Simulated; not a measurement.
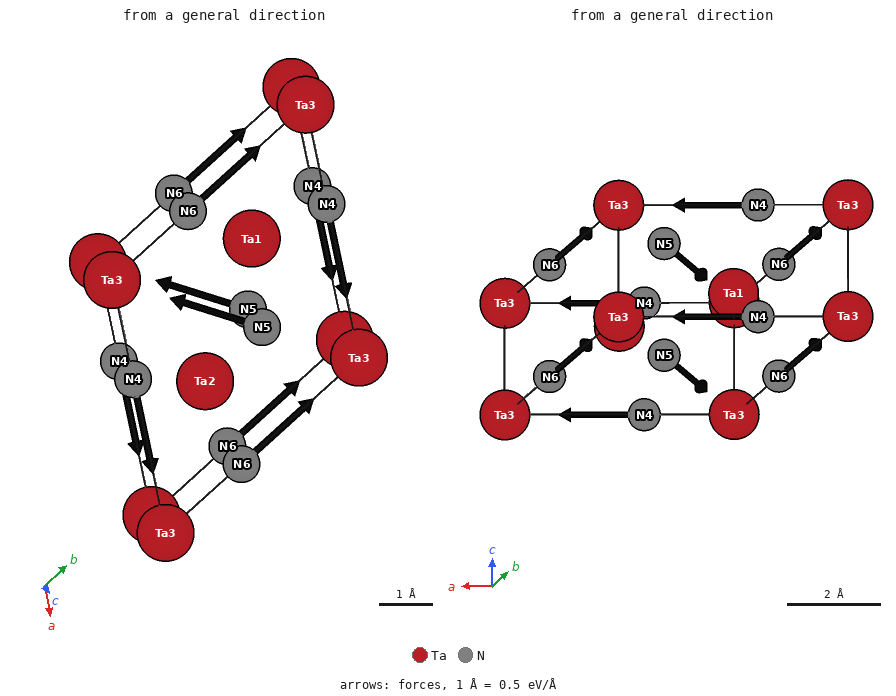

Spheres-only drawing of the structure, looking from two general directions. Thin lines show the simulation cell, with boundary atoms drawn in all their periodic places. The arrows are the computed forces on the atoms.

System: TaN. Method used: unnamed code, DFT r2SCAN, scalar-relativistic, plane waves, PAW. It ran with 500 eV cutoff, a 12×12×16 sampling of the Brillouin zone, Gaussian smearing of 0.15 eV, no spin polarisation.

Q: Judging by the arrows, is the geometry relaxed?

A: No. The atoms still feel forces of up to about 0.76 eV/Å, far above a usual threshold of 0.01 to 0.03 eV/Å.

Q: Which atom feels the largest force?

A: All N atoms, about 0.76 eV/Å.

Origin of the cell: a structure as deposited in the Crystallography Open Database. The cell was then strained or its atoms displaced on purpose. An electronic-structure calculation with the program was run on it.

Time and hardware: the r2SCAN single point behind this (6 atoms in its input) needed 38 s on 2 threads of Intel Xeon Platinum 8259CL (Skylake/Cascade Lake), with a peak memory of 0.71 GiB. The host was shared, so the time is rough. The program was a development build.
